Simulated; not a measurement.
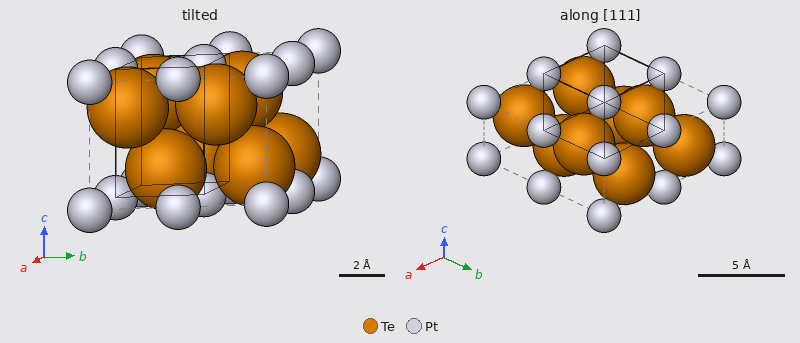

Shown here is a space-filling view of the crystal, taken slightly off an axis and along [111]. The solid frame is a single conventional unit cell within a 2×2×1 block.

Formula: Te2Pt. It belongs to space group P-3m1 (No. 164) and has a primitive hexagonal lattice. It adopts the structure known as cadmium iodide (CdI₂, 1T) type. Counting shared atoms by their share gives 2 Te, 1 Pt, or 3 atoms. Around each Te lie three Pt in a trigonal pyramidal arrangement at about 2.7 Å. Pt is coordinated by six Te in a distorted octahedral arrangement at about 2.7 Å.

The model was built from a structure based on an entry of the Crystallography Open Database. It was relaxed at fixed volume with DFT r2SCAN, scalar-relativistic, plane waves, PAW.

Cost: the r2SCAN fixed-volume relaxation behind this (3 atoms in its input) took 9 s of wall time on 4 threads of AMD EPYC 9R45 (Zen 5), with a peak memory of 0.76 GiB. The host was shared, and the program was a development build.
